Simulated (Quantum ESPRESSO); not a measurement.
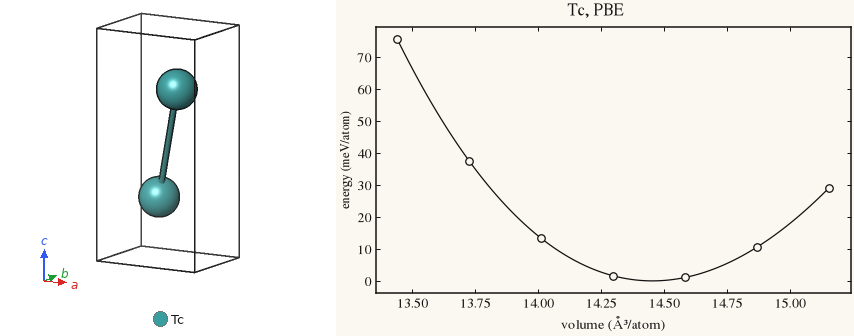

The figure shows the energy against volume for Tc, space group P6_3/mmc (No. 194). The conventional cell is drawn beside the plot.

Structure:
```yaml
crystal:
  lattice:
    - [2.74000, 0.00000, 0.00000]
    - [-1.37000, 2.37291, 0.00000]
    - [0.00000, 0.00000, 4.39800]
  atoms:
    - { symbol: Tc, position: [0.66667, 0.33333, 0.75000] }
    - { symbol: Tc, position: [0.33333, 0.66667, 0.25000] }
```

How it was computed, with Quantum ESPRESSO 7.5: plane-wave DFT, no spin polarisation; energies at scaled volumes of the given cell, shape and fractions fixed, counted from the fit's minimum, third-order Birch-Murnaghan fit. Level: PBE.

k mesh 11×11×6; occupations Fermi–Dirac; smearing width 0.05 eV; potentials PseudoDojo 0.4.1 SR PBE standard; wave cutoff 1143 eV; density cutoff 4572 eV.

From this curve and the settings, what does the calculation give for the pressure at the same points?

The pressure falls from 25.48 GPa at volume 13.44 Å³/atom to −12.78 GPa at 15.16 Å³/atom, and changes sign near 14.46 Å³/atom.

| volume (Å³/atom) | pressure (GPa) |
| --- | --- |
| 13.44 | 25.48 |
| 13.73 | 17.28 |
| 14.01 | 9.90 |
| 14.30 | 3.28 |
| 14.58 | −2.67 |
| 14.87 | −8.00 |
| 15.16 | −12.78 |

Caveats: the atomic fractions, and in a volume scan the shape, are frozen while scaling, which makes layered, chain and framework solids too stiff.

The PBE equation of state behind this (2 atoms in its input) took 3.6 min on one thread of Arm Neoverse V2. The command was `OMP_NUM_THREADS=1 pw.x -in pw.in > pw.out`. The host was shared with other jobs.
